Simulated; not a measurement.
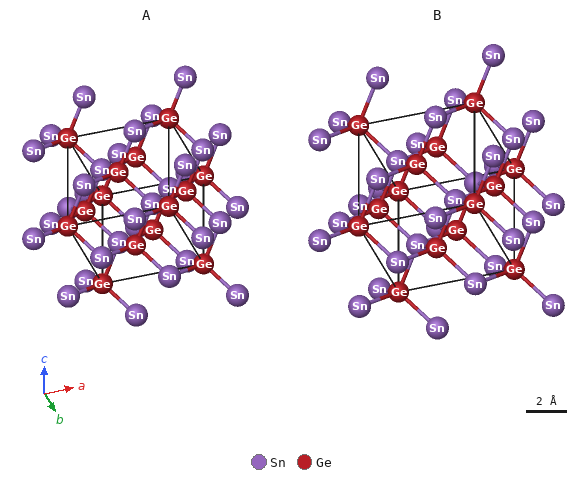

Two geometries of crystalline SnGe (a generated structure, set up in F-43m) (coarse preliminary run), drawn at one scale. One is the start of a relaxation, the other its converged end. Style: ball-and-stick. Shown: the conventional cell (4 times the calculation's cell), from a free direction. Lengths and directions refer to the drawn axes.

Level of theory: DFT PBE, scalar-relativistic, plane waves, PAW. Settings: plane-wave cutoff 420 eV; k-point mesh 6 × 6 × 6; occupations gaussian; smearing width 0.1 eV; no spin polarisation; cell and atoms relaxed; force threshold 0.05 eV/Å; at most 60 steps.

### Which geometry has the lower energy?

Structure B is the relaxed one. Case: C → Ge, Si → Sn on all its sites, cell and atoms relaxed. The atoms keep their places relative to the cell (all moves are under 0.005 Å). The volume changes by +50.4 %, with a = b = c 5.415 → 6.205 Å (+14.6 %). Near-neighbour distances that change, for instance: Ge–Sn 2.345 → 2.687 Å. The space group stays F-43m (No. 216). After 5 accepted moves (7 points after the start) the energy has fallen by 2.159 eV per cell of the calculation. All forces vanish by symmetry, so only the cell relaxes. Pressure: 50.13 GPa at the start and 0.32 GPa at the end. At 2 points the geometry stayed and the basis and grid were re-selected for the new cell (energy shift of 46.6 meV per cell of the calculation at most each time). The run took 12 s on 1 thread of Intel(R) Xeon(R) 6975P-C (Granite Rapids) (shared host), peak memory 0.38 GiB.
